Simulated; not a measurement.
# C12H3AsSi12: geometry relaxation (part 5 of 5)

Continued. System: C12H3AsSi12 (slab, 28 atoms in the cell). Method: DFT PBE+D3(BJ), scalar-relativistic, plane waves, PAW, no spin polarisation; cutoff 420 eV, 3×3×1 k-mesh, Gaussian smearing of 0.05 eV. The structure derives from an entry of the Crystallography Open Database. The input holds or restrains some coordinates. It belongs to a series of runs on one base structure; here: 1 AsH3 a cell, tilted, over a bridge C-Si site.

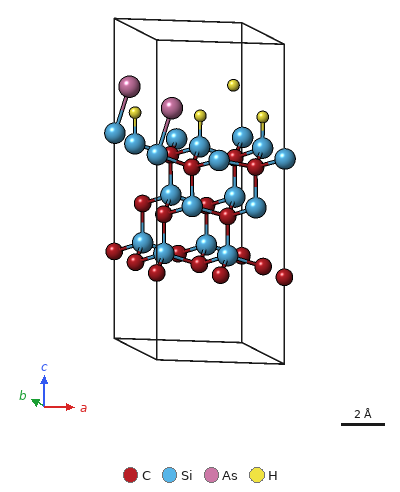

The geometry at step 55 of the log (ball-and-stick view of the cell of the calculation, with the vacuum cut short, seen slightly off an axis).

## Trajectory as extended XYZ, continued
```
28
Lattice="6.1500 0.0000 0.0000 -3.0750 5.3261 0.0000 0.0000 0.0000 25.7462" Properties=species:S:1:pos:R:3:forces:R:3 step=39 energy=-15542.83481
C     3.0750    0.0000    8.0000   -0.0124  -0.0205   2.0673
C     1.5375    2.6630    8.0000   -0.0307  -0.0013   2.0767
C     0.0000    0.0000    8.0000    0.0129  -0.0009   2.1586
C    -1.5375    2.6630    8.0000    0.0449  -0.0308   2.1513
Si   -1.5375    4.4384    8.6277   -0.0283  -0.0114  -2.7979
Si    0.0000    1.7754    8.6277    0.0323   0.0033  -3.0577
Si    1.5375    4.4384    8.6277    0.0259  -0.0278  -2.8224
Si    3.0750    1.7754    8.6277   -0.0377   0.0279  -2.8197
C     1.5375    4.4384   10.5107   -0.0460   0.0781   0.6739
C     3.0750    1.7754   10.5107   -0.2120   0.0381   0.5602
C    -1.5375    4.4384   10.5107   -0.0098  -0.0850   0.9113
C     0.0000    1.7754   10.5107    0.2278   0.0622   0.9157
Si    0.0060    3.5533   11.1172   -0.0778   0.0471   0.0478
Si    1.5408    0.8810   11.1223    0.0324   0.0107  -0.1671
Si    3.0671    3.5507   11.1296    0.0993   0.0092   0.1897
Si    4.6109    0.8938   11.0880   -0.0364   0.0068   0.0081
C     3.0513    3.5607   13.0387    0.1194   0.0085  -0.3157
C     4.6301    0.9422   12.9807   -0.0394  -0.0408   0.0964
C     0.0169    3.5475   13.0741   -0.0878   0.0189  -0.1240
C     1.5408    0.8681   13.0670   -0.0412   0.2243   0.3320
Si    1.5461    2.6509   13.7019    0.1755   0.2381  -0.1135
Si    3.1212    0.0179   13.4341    0.0215  -0.2055  -0.0385
Si   -1.5570    2.6962   13.6645   -0.1295   0.1424   0.0269
Si   -0.0345    0.0181   13.6890   -0.1149  -0.4352   0.0902
As    2.5889    5.3240   15.9917    0.0522   0.0428   0.0018
H     4.5513    2.7368   15.1610    0.0243  -0.0649  -0.0288
H     1.0944    5.5554   15.5310   -0.0188  -0.0156   0.0217
H     1.5178    2.6551   15.2034    0.0543  -0.0185  -0.0482
28
Lattice="6.1500 0.0000 0.0000 -3.0750 5.3261 0.0000 0.0000 0.0000 25.7462" Properties=species:S:1:pos:R:3:forces:R:3 step=43 energy=-15542.88606
C     3.0750    0.0000    8.0000   -0.0108  -0.0044   2.0689
C     1.5375    2.6630    8.0000   -0.0205  -0.0131   2.0957
C     0.0000    0.0000    8.0000    0.0036  -0.0163   2.1581
C    -1.5375    2.6630    8.0000    0.0395  -0.0230   2.1312
Si   -1.5375    4.4384    8.6277   -0.0317  -0.0048  -2.8448
Si    0.0000    1.7754    8.6277    0.0087  -0.0032  -3.1066
Si    1.5375    4.4384    8.6277    0.0328  -0.0153  -2.8397
Si    3.0750    1.7754    8.6277   -0.0208   0.0222  -2.8377
C     1.5375    4.4384   10.5107   -0.0363   0.0328   0.7378
C     3.0750    1.7754   10.5107   -0.0954   0.0296   0.6141
C    -1.5375    4.4384   10.5107    0.0305  -0.0041   0.8547
C     0.0000    1.7754   10.5107    0.0796   0.0279   0.9605
Si    0.0024    3.5536   11.1100   -0.0266  -0.0208   0.0405
Si    1.5405    0.8850   11.1144    0.0106   0.0126  -0.0365
Si    3.0733    3.5505   11.1250    0.0235   0.0222   0.0327
Si    4.6090    0.8889   11.0983    0.0194   0.0034  -0.0101
C     3.0706    3.5571   13.0182    0.0514   0.0200  -0.0894
C     4.6266    0.9137   13.0155   -0.0377  -0.1160   0.1051
C     0.0062    3.5347   13.0734    0.0089   0.0157  -0.0636
C     1.5322    0.8914   13.0603   -0.0052   0.0177   0.0752
Si    1.5665    2.6756   13.6892   -0.0614  -0.0985   0.1306
Si    3.0908    0.0034   13.3803   -0.0369   0.0556  -0.0344
Si   -1.5618    2.6785   13.6748    0.0160   0.0021   0.0178
Si   -0.0149   -0.0094   13.7011    0.0820   0.1190   0.1113
As    2.9608    5.4615   16.0295   -0.0878   0.0080  -0.1770
H     4.5516    2.6923   15.1690   -0.0023  -0.0067   0.0057
H     1.4136    5.4248   15.8314    0.0628  -0.0227   0.0626
H     1.5986    2.7071   15.1950    0.0041  -0.0397  -0.1659
28
Lattice="6.1500 0.0000 0.0000 -3.0750 5.3261 0.0000 0.0000 0.0000 25.7462" Properties=species:S:1:pos:R:3:forces:R:3 step=47 energy=-15542.90269
C     3.0750    0.0000    8.0000   -0.0080  -0.0085   2.0811
C     1.5375    2.6630    8.0000   -0.0121  -0.0152   2.0994
C     0.0000    0.0000    8.0000   -0.0046  -0.0243   2.1579
C    -1.5375    2.6630    8.0000    0.0326  -0.0066   2.1168
Si   -1.5375    4.4384    8.6277   -0.0392  -0.0214  -2.8448
Si    0.0000    1.7754    8.6277   -0.0071  -0.0047  -3.1004
Si    1.5375    4.4384    8.6277    0.0358  -0.0105  -2.8081
Si    3.0750    1.7754    8.6277   -0.0130   0.0336  -2.8356
C     1.5375    4.4384   10.5107   -0.0528   0.0210   0.7639
C     3.0750    1.7754   10.5107   -0.0101   0.0540   0.6396
C    -1.5375    4.4384   10.5107    0.0425  -0.0279   0.8203
C     0.0000    1.7754   10.5107    0.0130   0.0080   0.9404
Si   -0.0003    3.5524   11.1122    0.0274  -0.0315   0.0108
Si    1.5421    0.8854   11.1060   -0.0473   0.0423  -0.0115
Si    3.0744    3.5527   11.1300    0.0066   0.0009   0.0201
Si    4.6095    0.8864   11.1038    0.0013   0.0021  -0.0100
C     3.0740    3.5586   13.0240    0.0256   0.0697   0.0271
C     4.6193    0.8970   13.0345    0.0548   0.0567   0.0579
C     0.0041    3.5286   13.0714   -0.0002  -0.0368   0.0601
C     1.5328    0.8935   13.0353   -0.1129   0.1129   0.1064
Si    1.5703    2.6682   13.6877   -0.0682  -0.0368  -0.1088
Si    3.0774    0.0001   13.3705   -0.0812  -0.0782   0.0489
Si   -1.5636    2.6712   13.6861    0.0386   0.0205  -0.0567
Si    0.0006   -0.0003   13.7127    0.0590  -0.0338  -0.0623
As    3.1231    5.6155   16.0162    0.1283  -0.0667  -0.0364
H     4.5560    2.6827   15.1812   -0.0029  -0.0023   0.0051
H     1.6600    5.1180   16.0967   -0.0028  -0.0160  -0.0494
H     1.6222    2.6666   15.1811   -0.0033  -0.0007  -0.0308
28
Lattice="6.1500 0.0000 0.0000 -3.0750 5.3261 0.0000 0.0000 0.0000 25.7462" Properties=species:S:1:pos:R:3:forces:R:3 step=51 energy=-15542.97031
C     3.0750    0.0000    8.0000   -0.0171  -0.0209   2.0854
C     1.5375    2.6630    8.0000   -0.0048  -0.0018   2.1145
C     0.0000    0.0000    8.0000   -0.0074  -0.0142   2.1517
C    -1.5375    2.6630    8.0000    0.0308   0.0113   2.1019
Si   -1.5375    4.4384    8.6277   -0.0281  -0.0244  -2.8080
Si    0.0000    1.7754    8.6277   -0.0269  -0.0141  -3.0571
Si    1.5375    4.4384    8.6277    0.0276  -0.0085  -2.7547
Si    3.0750    1.7754    8.6277    0.0016   0.0232  -2.8287
C     1.5375    4.4384   10.5107   -0.0376   0.0216   0.7753
C     3.0750    1.7754   10.5107    0.0918   0.0396   0.5860
C    -1.5375    4.4384   10.5107    0.0528   0.0034   0.7146
C     0.0000    1.7754   10.5107   -0.1448   0.0229   0.8614
Si   -0.0010    3.5528   11.1152   -0.0119  -0.0035   0.0358
Si    1.5400    0.8907   11.0969   -0.0049  -0.0011   0.0399
Si    3.0762    3.5534   11.1290    0.0012   0.0058   0.0004
Si    4.6079    0.8841   11.1170    0.0148   0.0038   0.0156
C     3.0799    3.5627   13.0181   -0.0273  -0.0106   0.0304
C     4.6135    0.8887   13.0634    0.0140  -0.0200  -0.0338
C    -0.0069    3.5352   13.0663    0.0138  -0.0079  -0.0799
C     1.5248    0.9174   13.0061    0.0085   0.0037  -0.1242
Si    1.5619    2.6782   13.6606    0.0138   0.0221   0.0208
Si    3.0505    0.0025   13.4127   -0.0639  -0.0021   0.1410
Si   -1.5622    2.6707   13.6872   -0.0022   0.0171   0.0129
Si    0.0257    0.0008   13.6977   -0.0174  -0.0017   0.0352
As    3.4603    5.5072   15.9825   -0.1823  -0.1168   0.0189
H     4.5742    2.6767   15.1832    0.0069  -0.0045  -0.0011
H     2.1962    4.6324   16.2728    0.3100   0.0905  -0.0420
H     1.6119    2.6664   15.1519   -0.0103  -0.0132  -0.0042
28
Lattice="6.1500 0.0000 0.0000 -3.0750 5.3261 0.0000 0.0000 0.0000 25.7462" Properties=species:S:1:pos:R:3:forces:R:3 step=55 energy=-15543.15475
C     3.0750    0.0000    8.0000   -0.0277  -0.0388   2.1019
C     1.5375    2.6630    8.0000    0.0042   0.0107   2.1295
C     0.0000    0.0000    8.0000    0.0110  -0.0181   2.1501
C    -1.5375    2.6630    8.0000    0.0113   0.0511   2.1003
Si   -1.5375    4.4384    8.6277   -0.0174  -0.0171  -2.7240
Si    0.0000    1.7754    8.6277   -0.0259  -0.0192  -2.9742
Si    1.5375    4.4384    8.6277    0.0146  -0.0132  -2.6826
Si    3.0750    1.7754    8.6277    0.0027   0.0151  -2.7958
C     1.5375    4.4384   10.5107   -0.0491   0.0217   0.7577
C     3.0750    1.7754   10.5107    0.2139   0.0367   0.5306
C    -1.5375    4.4384   10.5107    0.0030   0.0057   0.5807
C     0.0000    1.7754   10.5107   -0.3304   0.0290   0.7466
Si   -0.0039    3.5547   11.1230   -0.0001  -0.0203   0.0745
Si    1.5392    0.8932   11.0907   -0.0296   0.0137   0.0521
Si    3.0758    3.5542   11.1317    0.0039   0.0059   0.0158
Si    4.6051    0.8810   11.1351    0.0140   0.0023   0.0573
C     3.0743    3.5626   13.0204   -0.0024  -0.0014   0.0065
C     4.5904    0.8741   13.0906    0.0271  -0.0017  -0.0366
C    -0.0241    3.5420   13.0548    0.0238  -0.0281  -0.1278
C     1.5113    0.9339   12.9715   -0.0195   0.0416  -0.1659
Si    1.5444    2.6859   13.6426   -0.0174   0.0355  -0.0063
Si    3.0034    0.0008   13.5053   -0.1565  -0.0432   0.3261
Si   -1.5671    2.6665   13.6886    0.0213  -0.0055   0.0006
Si    0.0310    0.0045   13.6848   -0.0304  -0.0102   0.0005
As    3.7814    5.4626   15.9164    0.0316  -0.1544   0.0297
H     4.5912    2.6669   15.1836    0.0077  -0.0110  -0.0189
H     2.8699    4.2749   16.3672    0.3164   0.1080  -0.1173
H     1.5855    2.6721   15.1357   -0.0004   0.0052  -0.0015
28
Lattice="6.1500 0.0000 0.0000 -3.0750 5.3261 0.0000 0.0000 0.0000 25.7462" Properties=species:S:1:pos:R:3:forces:R:3 step=60 energy=-15543.57208
C     3.0750    0.0000    8.0000   -0.0274  -0.0402   2.1055
C     1.5375    2.6630    8.0000   -0.0135  -0.0143   2.1403
C     0.0000    0.0000    8.0000    0.0196  -0.0239   2.1402
C    -1.5375    2.6630    8.0000    0.0050   0.0852   2.0917
Si   -1.5375    4.4384    8.6277   -0.0019  -0.0135  -2.6485
Si    0.0000    1.7754    8.6277   -0.0411  -0.0111  -2.7685
Si    1.5375    4.4384    8.6277    0.0007  -0.0030  -2.5840
Si    3.0750    1.7754    8.6277    0.0262  -0.0001  -2.7154
C     1.5375    4.4384   10.5107   -0.0651  -0.0216   0.7284
C     3.0750    1.7754   10.5107    0.4019   0.0188   0.5126
C    -1.5375    4.4384   10.5107   -0.0321   0.0349   0.3899
C     0.0000    1.7754   10.5107   -0.6218   0.0014   0.6913
Si   -0.0075    3.5554   11.1361   -0.0052   0.0053   0.0023
Si    1.5356    0.8974   11.0858    0.0155   0.0007   0.0094
Si    3.0774    3.5547   11.1316    0.0007   0.0014  -0.0211
Si    4.5999    0.8706   11.1719   -0.0090  -0.0103   0.0092
C     3.0784    3.5557   13.0188    0.0041  -0.0052   0.0352
C     4.5511    0.8259   13.1431   -0.0076  -0.0314   0.0254
C    -0.0515    3.5450   13.0357   -0.0231   0.0188   0.0078
C     1.4958    0.9555   12.9298    0.0279   0.0003   0.0087
Si    1.5210    2.7070   13.6092   -0.0209  -0.0257  -0.0136
Si    2.8998   -0.0227   13.6871    0.0597  -0.0345  -0.1239
Si   -1.5672    2.6283   13.6733    0.0061  -0.0167   0.0004
Si    0.0417    0.0013   13.6626    0.0744   0.1005   0.0613
As    4.3154    5.4768   15.7603   -0.1198  -0.0595  -0.0334
H     4.6205    2.5978   15.1602   -0.0075  -0.0188   0.0091
H     3.8105    4.1115   16.2863    0.3653   0.0303  -0.0425
H     1.5662    2.7334   15.1055   -0.0110   0.0324  -0.0131
28
Lattice="6.1500 0.0000 0.0000 -3.0750 5.3261 0.0000 0.0000 0.0000 25.7462" Properties=species:S:1:pos:R:3:forces:R:3 step=64 energy=-15543.70572
C     3.0750    0.0000    8.0000   -0.0209  -0.0333   2.1195
C     1.5375    2.6630    8.0000   -0.0011  -0.0201   2.1398
C     0.0000    0.0000    8.0000    0.0204  -0.0317   2.1233
C    -1.5375    2.6630    8.0000    0.0004   0.0883   2.0966
Si   -1.5375    4.4384    8.6277    0.0018  -0.0078  -2.6614
Si    0.0000    1.7754    8.6277   -0.0300  -0.0075  -2.7395
Si    1.5375    4.4384    8.6277   -0.0021  -0.0061  -2.5836
Si    3.0750    1.7754    8.6277    0.0290  -0.0090  -2.7370
C     1.5375    4.4384   10.5107   -0.0045  -0.0467   0.7155
C     3.0750    1.7754   10.5107    0.5402  -0.0038   0.5989
C    -1.5375    4.4384   10.5107   -0.0050   0.0680   0.3575
C     0.0000    1.7754   10.5107   -0.5555  -0.0063   0.6082
Si   -0.0062    3.5548   11.1326   -0.0039   0.0046  -0.0185
Si    1.5374    0.8989   11.0846   -0.0013  -0.0052  -0.0184
Si    3.0807    3.5548   11.1325    0.0014   0.0045  -0.0190
Si    4.6116    0.8682   11.1745   -0.0004  -0.0011  -0.0249
C     3.1055    3.5494   13.0234   -0.0103   0.0125   0.0138
C     4.6079    0.8140   13.1458    0.0021   0.0162   0.0191
C    -0.0353    3.5488   13.0240    0.0109   0.0111   0.0145
C     1.5343    0.9612   12.9261    0.0018   0.0113   0.0164
Si    1.5354    2.7149   13.6019   -0.0004   0.0173   0.0083
Si    2.9557   -0.0128   13.6772   -0.0055  -0.0135   0.0124
Si   -1.5402    2.6175   13.6668   -0.0027   0.0150  -0.0123
Si    0.1096   -0.0111   13.6755    0.0060  -0.0151   0.0150
As    4.5938    5.5006   15.7305    0.0079   0.0420  -0.0400
H     4.6104    2.5731   15.1515    0.0034  -0.0247   0.0337
H     4.5683    4.0908   16.3210    0.0151  -0.0582  -0.0221
H     1.5360    2.7826   15.0968    0.0034  -0.0007  -0.0123
28
Lattice="6.1500 0.0000 0.0000 -3.0750 5.3261 0.0000 0.0000 0.0000 25.7462" Properties=species:S:1:pos:R:3:forces:R:3 step=68 energy=-15543.70773
C     3.0750    0.0000    8.0000   -0.0223  -0.0333   2.1244
C     1.5375    2.6630    8.0000    0.0000  -0.0216   2.1373
C     0.0000    0.0000    8.0000    0.0223  -0.0334   2.1243
C    -1.5375    2.6630    8.0000    0.0000   0.0930   2.0946
Si   -1.5375    4.4384    8.6277    0.0000  -0.0092  -2.6651
Si    0.0000    1.7754    8.6277   -0.0283  -0.0059  -2.7445
Si    1.5375    4.4384    8.6277    0.0000  -0.0084  -2.5882
Si    3.0750    1.7754    8.6277    0.0283  -0.0058  -2.7446
C     1.5375    4.4384   10.5107    0.0002  -0.0536   0.7181
C     3.0750    1.7754   10.5107    0.5561   0.0063   0.5944
C    -1.5375    4.4384   10.5107    0.0000   0.0661   0.3587
C     0.0000    1.7754   10.5107   -0.5555   0.0063   0.5940
Si   -0.0061    3.5552   11.1327   -0.0005   0.0001  -0.0002
Si    1.5375    0.8990   11.0830    0.0000  -0.0015   0.0027
Si    3.0811    3.5552   11.1327    0.0008   0.0003  -0.0003
Si    4.6125    0.8683   11.1732    0.0001  -0.0012  -0.0018
C     3.1081    3.5515   13.0262   -0.0003  -0.0036  -0.0019
C     4.6127    0.8157   13.1442   -0.0002   0.0044  -0.0020
C    -0.0329    3.5515   13.0261    0.0003  -0.0034  -0.0017
C     1.5376    0.9638   12.9245    0.0001  -0.0038  -0.0038
Si    1.5376    2.7164   13.6014    0.0000  -0.0005   0.0114
Si    2.9608   -0.0090   13.6761   -0.0155   0.0007   0.0022
Si   -1.5374    2.6177   13.6683   -0.0001  -0.0004  -0.0238
Si    0.1146   -0.0091   13.6762    0.0152   0.0003   0.0021
As    4.6132    5.4929   15.7289   -0.0004   0.0075  -0.0069
H     4.6126    2.5496   15.1530   -0.0001   0.0028   0.0194
H     4.6140    4.0618   16.2707   -0.0005  -0.0056   0.0026
H     1.5375    2.7738   15.0965    0.0000   0.0035  -0.0017
```

## Summary

- outcome: converged under the restraints of the input
- electrons treated: 114
- free energy: −15543.7077 eV
- work function, top face: 5.08 eV
- work function, bottom face: 6.48 eV
- Fermi energy: −0.601 eV
- gap on the k-point mesh: none (metallic)
- final volume: 843.32 Å³
- work function (upper face): 5.08 eV
- largest force (length of the vector) at the end, held atoms and coordinates included: 2.745 eV/Å
- hardware: 2 threads of Arm Neoverse V1, 24 GiB of memory available, shared host
- wall time: 39 min (CPU time 77 min)
- peak memory: 1.3 GiB

Warnings of the run: the exchange-correlation potential is rough where the density is thin.
